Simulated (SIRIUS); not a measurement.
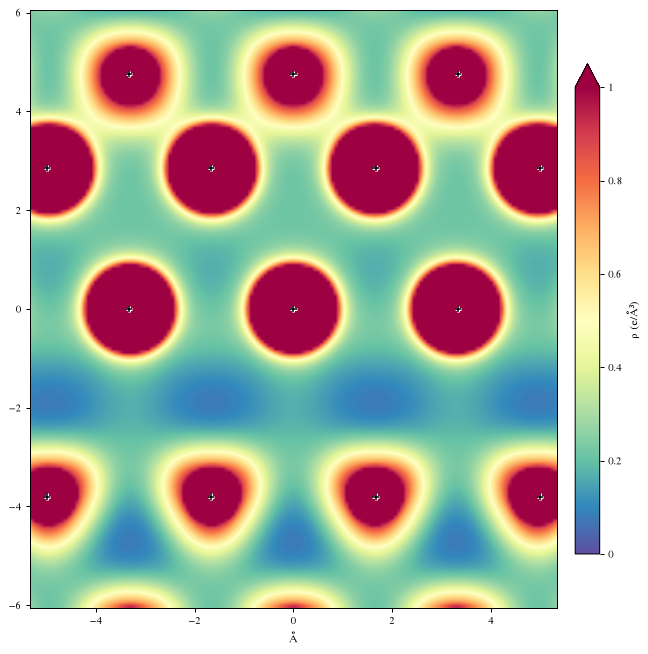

The total electron density on a plane through atoms (crosses mark nuclei in the plane).

These are results of Kohn-Sham DFT of a periodic cell, PBEsol, all-electron FP-LAPW in SIRIUS, not measurements.

Candidates:
A. AgRh, a = 2.78 Å, b = 2.78 Å, c = 4.81 Å, α = 90.00°, β = 90.00°, γ = 120.00°. Space group P1; a cell that goes back to a database of computed crystals (as listed there, or changed since), not necessarily the ambient phase; not relaxed (largest force 0.4 eV/Å).
B. TaP, a = 3.32 Å, b = 3.32 Å, c = 11.40 Å, α = 90.00°, β = 90.00°, γ = 90.00°. Space group I4₁md; a cell that goes back to a database of computed crystals (as listed there, or changed since), not necessarily the ambient phase.
C. AlP, a = 5.45 Å, b = 5.45 Å, c = 5.45 Å, α = 90.00°, β = 90.00°, γ = 90.00°. Space group F-43m.

Which candidate gave the map?

Answer. Candidate B: TaP on the (100) plane of the conventional cell, which holds Ta and P. Ta–P (2.53 Å): ρ at the midpoint is about 0.46 e/Å³.

Cost: 3 timed runs behind this (PBEsol single point; inputs of 2 to 4 atoms) took 30 s to 4 min of wall time each, on 1 to 2 threads of Arm Neoverse V2 or Intel Xeon Platinum 8488C (Sapphire Rapids). The hosts were shared with other jobs, which can slow a run.
